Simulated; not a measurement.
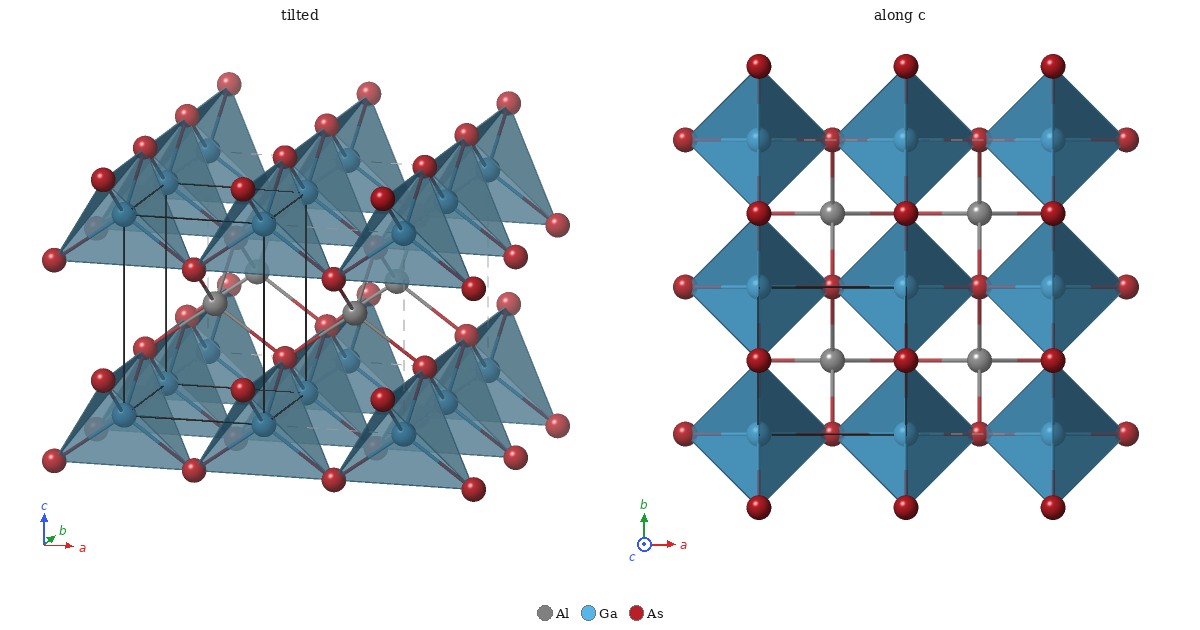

Polyhedral representation of a periodic structure, projected slightly off an axis and along the c axis. One conventional unit cell is drawn solid; the view covers 2×2×1 cells. Some neighbours outside the box are added. Cell: a = 4.059 Å, b = 4.059 Å, c = 5.731 Å, α = 90.00°, β = 90.00°, γ = 90.00°.

Describe the arrangement of the atoms.

Formula: AlGaAs$_{2}$. It is primitive tetragonal, space group P-4m2 (No. 115). Cell content 1 Al, 1 Ga, 2 As; Z = 1. The polyhedra are GaAs4 tetrahedra; they share corners. The neighbours of Al are four As in a tetrahedral arrangement at about 2.5 Å. Around each Ga lie four As in a tetrahedral arrangement at about 2.5 Å. Each As atom has two Al and two Ga in a tetrahedral arrangement (about 2.5 Å to Al, 2.5 Å to Ga) around it. The bonds build a three-dimensional framework.

Its origin is a structure listed in the Materials Project, with elements exchanged, so it need not be a known form of the compound. Earlier steps of the study may have refined or changed the cell and positions. A calculation with the program used it as input.

Run time: the run behind this (4 atoms in its input, 2 SCF iterations) needed 17 s of wall time on one thread of Intel Xeon Platinum 8488C (Sapphire Rapids), with a peak memory of 0.44 GiB. The host was shared, and the program was a development build.
